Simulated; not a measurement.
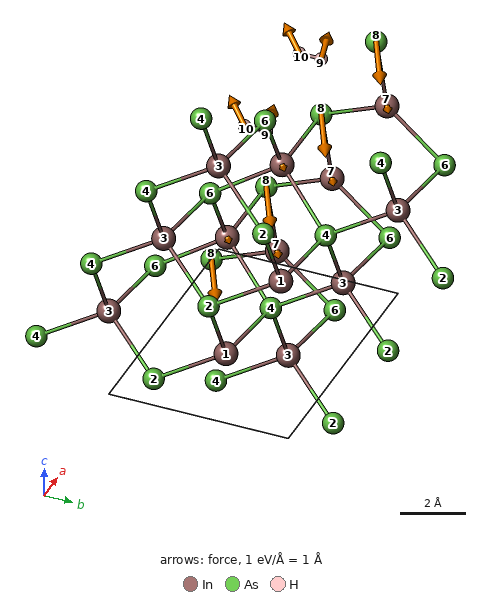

Starting geometry of a slab of composition In2As2H (cut from the F-43m phase) with the computed forces as orange arrows. A ball-and-stick model of the 2 × 1 repeat of the cell, outlined in the plane, without the vacuum, seen from a free direction.

Case: H2 put at a top As site. The slab is the (1 1 0) face of InAs with H2 on it. 4 atoms are held fixed.

These are results of DFT PBEsol, scalar-relativistic, plane waves, PAW, not measurements.

The input:
```yaml
crystal:
  lattice:
    - [4.3044884345, 0.0, 0.0]
    - [0.0, 6.0874659231, 0.0]
    - [0.0, 0.0, 25.4567326517]
  atoms:
    - { symbol: In, position: [0.5, 0.5, 0.3338998809] }
    - { symbol: As, position: [0.0, 0.25, 0.3338998809] }
    - { symbol: In, position: [0.0, 0.0, 0.4184450677] }
    - { symbol: As, position: [0.5, 0.75, 0.4184450677] }
    - { symbol: In, position: [0.5, 0.5069416486, 0.5076704862] }
    - { symbol: As, position: [0.0, 0.2589646902, 0.5027477949] }
    - { symbol: In, position: [0.0, -0.0614638725, 0.5698342535] }
    - { symbol: As, position: [0.5, 0.7253852633, 0.5973610945] }
    - { symbol: H, position: [0.5, 0.7253852633, 0.6798540062] }
    - { symbol: H, position: [0.5032156897, 0.6022022728, 0.6798540062] }
basis:
  ecutwfc: 420
kpoints:
  mp_grid: { grid: [7, 5, 1] }
hamiltonian:
  xc: pbesol
scf:
  occupations: { method: gaussian, width: 0.1 }
output:
  forces: true
  eigenvalues: true
relax:
  adjacent_minimum: "off"
  f_tol: 0.03
  max_steps: 70
  constraints: [{ sites: [0, 1, 2, 3] }]
efield:
  axis: 3
  dipole_correction: true
  ramp_width: 0.04
```

Command:
```bash
dft run input.yaml --threads 4 --pin off --max-ram 10240MiB --backend cpu --events-out ev --progress --plain --runs-dir out
```

Is this structure relaxed? If not, where do the atoms go?

Answer. It isn't relaxed: the largest force vector, on As8, is 1.62 eV/Å. The final displacements follow the starting forces only in part (cosine between the two patterns 0.55). The energy falls by 0.809 eV per cell of the calculation in 16 accepted moves (22 points after the start). Largest force component left free by the constraints: 1.6 eV/Å at the start, 0.0079 eV/Å at the end. The line search rejected the trial steps at points 9, 11, 16, 17, 21 of the run, counted from 0. 1 step only repeated the SCF at the same geometry. The forces were under the threshold at step 15 (counted from 0), but the run went on from there. The atom that moves furthest is H10 (1.75 Å along the normal (+c)). Largest moves by element: H 1.75 Å, In 0.01 Å, As 0.01 Å. The cell stays as it was. Some distances before and after: As8–H9 2.100 → 3.132 Å, H9–H10 0.750 → 0.761 Å. Cost: 2.8 min on 4 threads of AMD EPYC 9R45 96-Core Processor (Zen 5), on a shared host, peak memory 1.8 GiB.

Limits of the set-up: the periodic images lie only 4.3 Å apart, so the values are limited by the cell's size.
